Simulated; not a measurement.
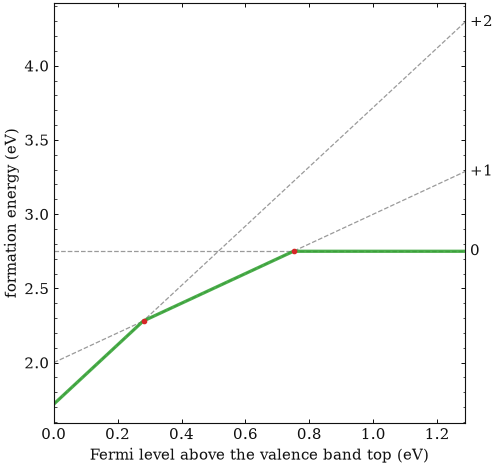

Plotted: formation energy of each charge state against the Fermi level for substitution (removed Ga, added Sb) in GaP. The thick line follows the lowest charge state; the axis spans the host's computed gap.

Structure:
```
CELL_PARAMETERS angstrom
3.88110 0.00000 0.00000
-1.94050 3.36110 0.00000
0.00000 0.00000 6.39380
ATOMIC_POSITIONS crystal
Ga 0.66667 0.33333 0.50000
Ga 0.33333 0.66667 0.00000
P 0.66667 0.33333 0.87400
P 0.33333 0.66667 0.37400
```

Method: charge states of a point defect in a periodic supercell, each relaxed, energies over the elements' standard states with the Fermi level at the host's valence band top, point-charge and potential alignment terms added, no band filling term, levels over that top; plane waves with PAW datasets; energies extrapolated to zero smearing. Level: PBE, allowed.

- host atoms in supercell: 36
- wave cutoff: 420 eV
- k mesh: 2×2×2
- occupations: Gaussian
- smearing width: 0.01 eV
- k shift: (0.5, 0.5, 0.5) (mesh steps)
- start displacement: 0.05 Å
- defect kind: substitution
- removed element: Ga
- added element: Sb
- defect place: (0.6667, 0.3333, 0.5) (fraction of the host cell vector)
- host gap: 1.287 eV
- static dielectric xx yy zz: (12.17, 12.17, 12.96)

Question: Where do the charge transition levels lie?

Answer: The stable charge changes at 0.28 eV (+2/+1) and 0.75 eV (+1/0) above the valence band top.

Question: Which charge is stable in p-type, intrinsic and n-type conditions?

Answer: Of the charges run, the lowest is +2 at the valence band top, +1 at mid-gap and 0 at the conduction band bottom, 1.29 eV higher.

Question: What is the formation energy at mid-gap?

Answer: With the Fermi level at mid-gap the formation energy is 2.6 eV against the elements' standard states.

Note: a crossing between the sampled k points may be missed; charged cell in a neutralising background; coarse k mesh; fractional moment from partly filled bands; narrow smearing for a metal; random start near the defect, other minima possible; small supercell.

Wall time of the runs with 36 atoms in the input: PBE single point, 12 s on 4 threads of Arm Neoverse V1; PBE relaxation (3 runs), 2.2 to 6.4 min each on 4 threads of Arm Neoverse V2. Launch command: `dft run input.yaml --threads 4 --pin off --max-ram 10240MiB --backend cpu --events-out ev --progress --plain --runs-dir out`. This isn't a like-for-like benchmark. The machines were shared, and the program was a development build.
